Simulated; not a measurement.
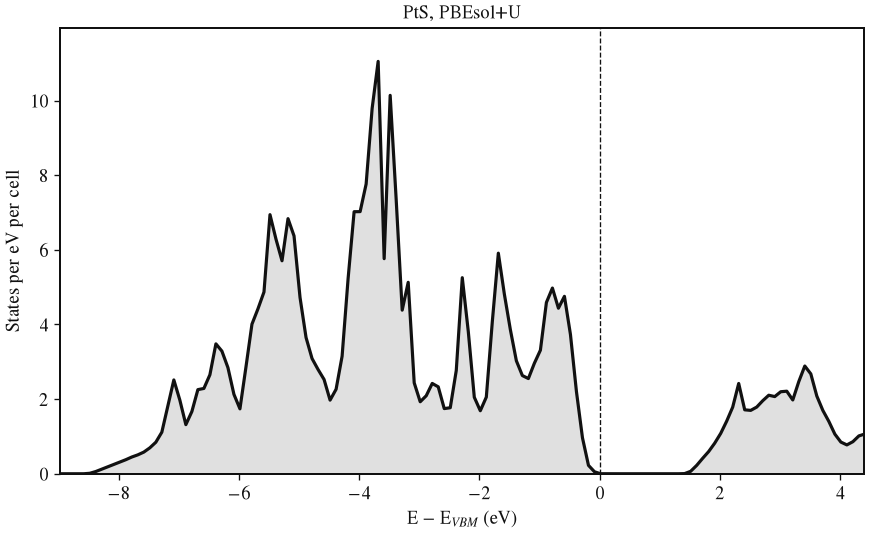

Density of states. Energies are counted from the top of the valence band.

Calculation on PtS, space group P4_2/mmc (No. 131), 4 atoms in the cell; a = 3.494 Å, c = 6.116 Å (tetragonal axes).

Level of theory: PBEsol, Pt d U = 6 eV, all-electron LAPW, no spin polarisation, no spin-orbit coupling, 8×8×5 k mesh in the self-consistent step.

Question: Is there a gap at the Fermi level, and how wide?

Answer: There is a gap; over the k points computed it is 1.40 eV.

Question: Where is the tallest peak of the filled states in the window?

Answer: Within the window shown, the tallest peak of the filled states lies 3.7 eV under the valence-band top, at about 11 states per eV and cell.

The density of states comes from the program's own step for it, whose mesh and broadening can differ from those of the self-consistent step. U is the effective U less J, on atomic orbitals that reach past the spheres. An odd mesh through Γ misses points on the zone boundary, where band edges often lie. Spin-orbit coupling is left out, which matters for Pt. The cell comes from a database of computed structures, and whether it is the stable form of this composition wasn't checked.

Run time: the run behind this (4 atoms in its input) took 75 s (wall time) on 2 threads of Intel Xeon at 2.5 GHz (Skylake/Cascade Lake). The command was `dft run input.yaml --threads 2 --pin off --max-ram 8192MiB --backend cpu --events-out ev --progress --plain --runs-dir out`. The host was shared with other jobs. The program was a development build.
